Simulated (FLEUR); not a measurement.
**ScS: 7 runs along one coordinate**

System: ScS (Fm-3m, 2 atoms in the cell).
Method: Kohn-Sham DFT of a periodic cell, PBE, all-electron, no spin polarisation (FLEUR MaX-R8.1 (later development tree)).

The 7 runs differ only in the geometry, by an even scaling of the cell at fixed fractional positions. The structure derives from an entry of the Crystallography Open Database.

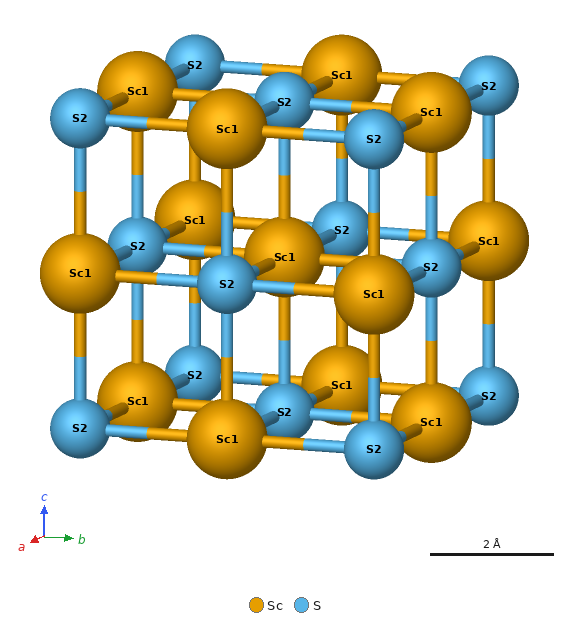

Figure 1. The structure of run 4 (ball-and-stick view of the cell 4 times as large as that of the calculation, set on its symmetry axes, seen slightly off an axis; atoms are numbered from 1 in the order of the input).

**Input of run 4**
```
<?xml version="1.0" encoding="UTF-8" standalone="no"?>
<fleurInput fleurInputVersion="0.39">
   <comment>
      ScS                                                                                                 
   </comment>
   <calculationSetup>
      <cutoffs Kmax="4.03" Gmax="12.5" GmaxXC="12.5" numbands="0"/>
      <scfLoop itmax="60" minDistance="0.00001" maxIterBroyd="15" imix="Anderson" alpha="0.05" precondParam="0.0" spinf="2.0" sdNocoIR="T"/>
      <coreElectrons ctail="T" frcor="F" kcrel="0" coretail_lmax="0"/>
      <xcFunctional name="pbe" relativisticCorrections="F"/>
      <magnetism jspins="1"/>
      <soc l_soc="F" theta="0.0" phi="0.0" spav="F"/>
      <expertModes spex="0" secvar="F"/>
      <geometryOptimization l_f="T" forcealpha="1.0" forcemix="BFGS" epsdisp="0.0005" epsforce="0.0002"/>
      <ldaU l_linMix="F" mixParam="0.05" spinf="1.0"/>
   </calculationSetup>
   <cell>
      <bzIntegration valenceElectrons="17.0" mode="hist" fermiSmearingEnergy="0.00183747">
         <kPointListSelection listName="default-1"/>
         <!-- k-points included here -->
         <xi:include xmlns:xi="http://www.w3.org/2001/XInclude" href="kpts.xml"> </xi:include>
      </bzIntegration>
      <!-- symmetry operations included here -->
      <xi:include xmlns:xi="http://www.w3.org/2001/XInclude" href="sym.xml"> </xi:include>
      <bulkLattice scale="1.0">
         <bravaisMatrix>
            <row-1>    0.0000000000000000     4.8811625798418001     4.8811625798418001</row-1>
            <row-2>    4.8811625798418001     0.0000000000000000     4.8811625798418001</row-2>
            <row-3>    4.8811625798418001     4.8811625798418001     0.0000000000000000</row-3>
         </bravaisMatrix>
      </bulkLattice>
   </cell>
   <atomSpecies>
      <species name="Scandium (Sc)" element="Sc" atomicNumber="21">
         <mtSphere radius="2.33" gridPoints="793" logIncrement="0.015"/>
         <atomicCutoffs lmax="10" lnonsphr="8"/>
         <electronConfig flipSpins="F">
            <coreConfig>(1s1/2) (2s1/2) (2p1/2) (2p3/2)</coreConfig>
            <valenceConfig>(3s1/2) (3p1/2) (3p3/2) (4s1/2) (3d3/2) (3d5/2)</valenceConfig>
            <stateOccupation state="(3d3/2)" spinUp="0.200000" spinDown="0.200000"/>
            <stateOccupation state="(3d5/2)" spinUp="0.300000" spinDown="0.300000"/>
         </electronConfig>
         <energyParameters s="4" p="4" d="3" f="4"/>
         <lo type="SCLO" l="0" n="3" eDeriv="0"/>
         <lo type="SCLO" l="1" n="3" eDeriv="0"/>
         <lo type="SCLO" l="1" n="3" eDeriv="1"/>
         <lo type="SCLO" l="2" n="3" eDeriv="2"/>
         <lo type="SCLO" l="3" n="4" eDeriv="2"/>
      </species>
      <species name="Sulfur (S)" element="S" atomicNumber="16">
         <mtSphere radius="2.06" gridPoints="701" logIncrement="0.017"/>
         <atomicCutoffs lmax="8" lnonsphr="6"/>
         <electronConfig flipSpins="F">
            <coreConfig>(1s1/2) (2s1/2) (2p1/2) (2p3/2)</coreConfig>
            <valenceConfig>(3s1/2) (3p1/2) (3p3/2)</valenceConfig>
            <stateOccupation state="(3p1/2)" spinUp="0.666667" spinDown="0.666667"/>
            <stateOccupation state="(3p3/2)" spinUp="1.333333" spinDown="1.333333"/>
         </electronConfig>
         <energyParameters s="3" p="3" d="3" f="4"/>
         <lo type="SCLO" l="0" n="3" eDeriv="2"/>
         <lo type="SCLO" l="1" n="3" eDeriv="2"/>
         <lo type="SCLO" l="2" n="3" eDeriv="2"/>
         <lo type="SCLO" l="3" n="4" eDeriv="2"/>
      </species>
   </atomSpecies>
   <atomGroups>
      <atomGroup species="Scandium (Sc)">
         <relPos label="                   1">1.000/2.000 1.000/2.000 1.000/2.000</relPos>
         <force calculate="T" relaxXYZ="TTT"/>
      </atomGroup>
      <atomGroup species="Sulfur (S)">
         <relPos label="                   2">.0000000000 .0000000000 .0000000000</relPos>
         <force calculate="T" relaxXYZ="TTT"/>
      </atomGroup>
   </atomGroups>
   <output dos="F" band="F" slice="F">
      <checks vchk="F" cdinf="F"/>
      <bandDOS minEnergy="-.5*Htr" maxEnergy="0.5*Htr" sigma="0.015" storeEVData="T"/>
      <vacuumDOS vacdos="F" integ="F" star="F" nstars="0" locx1="0.0" locy1="0.0" locx2="0.0" locy2="0.0" nstm="0" tworkf="0.0"/>
      <unfoldingBand unfoldBand="F" supercellX="1" supercellY="1" supercellZ="1"/>
      <plotting iplot="0" polar="F">
         <plot TwoD="T" vec1="  1.0  0.0  0.0" vec2="  0.0  1.0  0.0" vec3="  0.0  0.0  1.0" zero="  0.0  0.0  0.0" file="plot"/>
      </plotting>
      <chargeDensitySlicing numkpt="0" minEigenval="0.0" maxEigenval="0.0" nnne="0" pallst="F"/>
      <specialOutput eonly="F"/>
      <moessbauerParams electricFieldGradient="T" isomerShift="T" coreHyperfine="T" valenceHyperfine="T"/>
      <magneticCircularDichroism mcd="F" energyLo="-10.0" energyUp="0.0"/>
   </output>
  <!-- We include the file relax.xml here to enable relaxations (see documentation) -->
  <xi:include xmlns:xi="http://www.w3.org/2001/XInclude" href="relax.xml"> <xi:fallback/> </xi:include>
</fleurInput>
```

Command:
```bash
inpgen -f crystal.txt -profile fastHighL; fleur_MPI
```

Run 6 has the same physical settings and fractional positions; its lattice vectors (Å) are:
```
   0.000000    2.616991    2.616991
   2.616991    0.000000    2.616991
   2.616991    2.616991    0.000000
```

**Results, with one run withheld**

| run | volume per atom (Å³) | free energy per atom, from the lowest run given (meV) |
| --- | --- | --- |
| 1 | 16.199 | 48.92 |
| 2 | 16.544 | 28.33 |
| 3 | 16.889 | 13.61 |
| 4 | 17.233 | 4.43 |
| 5 | 17.578 | 0.00 |
| 6 | 17.923 | ? |
| 7 | 18.267 | 3.88 |

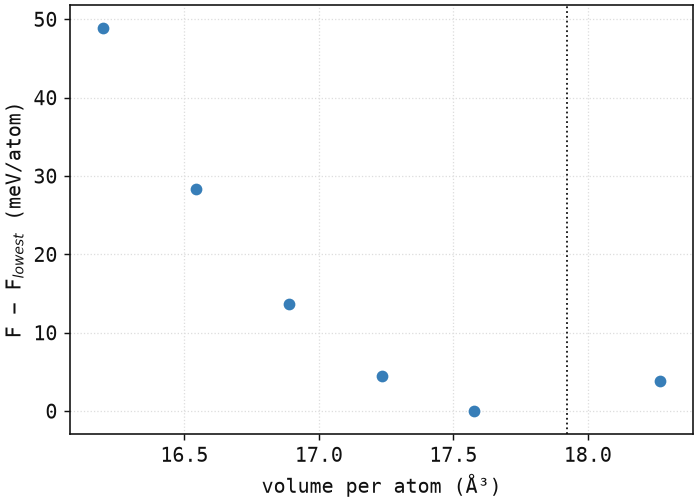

Figure 2. Free energy per atom of the runs given; the dotted line marks run 6.

Estimate the energy of run 6 from the others.

A cubic polynomial in V^(−2/3) (the Birch–Murnaghan form), fitted to the 6 runs given, misses them by at most 0.04 meV per atom. With x = V^(−2/3) − 0.15068 Å⁻², it reads F = 7.4623 + 4299.3 x + 5.7981e+05 x² + 5.4696e+05 x³ (meV per atom). At run 6 it gives −0.03 meV per atom, and the run itself gives −0.01. The fit has its minimum at 17.751 Å³ per atom, where V d²F/dV² gives 99.4 GPa: the bulk modulus at this level, since symmetry fixes the shape and the positions.

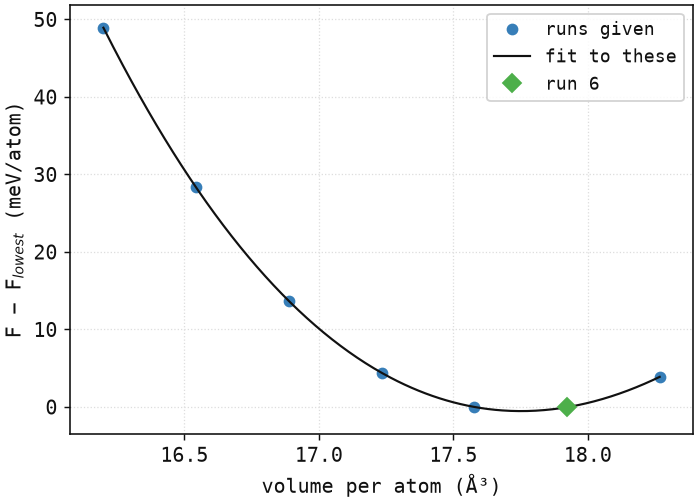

Figure 3. The fit and the withheld run.

**Output (run 6)**
```
Welcome to FLEUR        (www.flapw.de)
      MaX-Release 8.1          (www.max-centre.eu)

 ========== k-point set info ==========
 Selected k-point list: default-1
 k-point list type: mesh
 9 x 9 x 9
 Number of k points: 35

 ------------Calculation Setup---------------------------
 Number of MPI-tasks      :            1
 Number of PE/node        :            1
 Number of OMP-threads    :            1
 Most efficient MPI parallelization for:
           1           5           7          35
 Additional eigenvalue parallelization possible
 Number of basis functions:          353
 Approximate size of matrices (H+S) per k-point:         0.002 GB
 --------------------------------------------------------

 Iteration:     1   Distance:       5.59987796 me/bohr^3

 Iteration:     2   Distance:       4.96982975 me/bohr^3

 Iteration:     3   Distance:       2.37108313 me/bohr^3

 Iteration:     4   Distance:       1.79994778 me/bohr^3

 Iteration:     5   Distance:       0.50612743 me/bohr^3

 Iteration:     6   Distance:       0.19085945 me/bohr^3

 Iteration:     7   Distance:       0.11208800 me/bohr^3

 Iteration:     8   Distance:       0.02243525 me/bohr^3

 Iteration:     9   Distance:       0.01038110 me/bohr^3

 Iteration:    10   Distance:       0.00348028 me/bohr^3

 Iteration:    11   Distance:       0.00061128 me/bohr^3

 Iteration:    12   Distance:       0.00014740 me/bohr^3

 Iteration:    13   Distance:       0.00001185 me/bohr^3

 Iteration:    14   Distance:       0.00000981 me/bohr^3

 ********************************************************************
 Run finished successfully
 Stop message:
   all done
 ********************************************************************
```

Notes: The cell holds an odd number of electrons but the run has no spin polarisation.

Wall-clock times with 2 atoms in the input: PBE equation of state (6 runs), 23 to 25 s each; PBE single point, 36 s. They ran on one thread of Arm Neoverse V1. This isn't a like-for-like benchmark. The hosts were shared with other jobs.
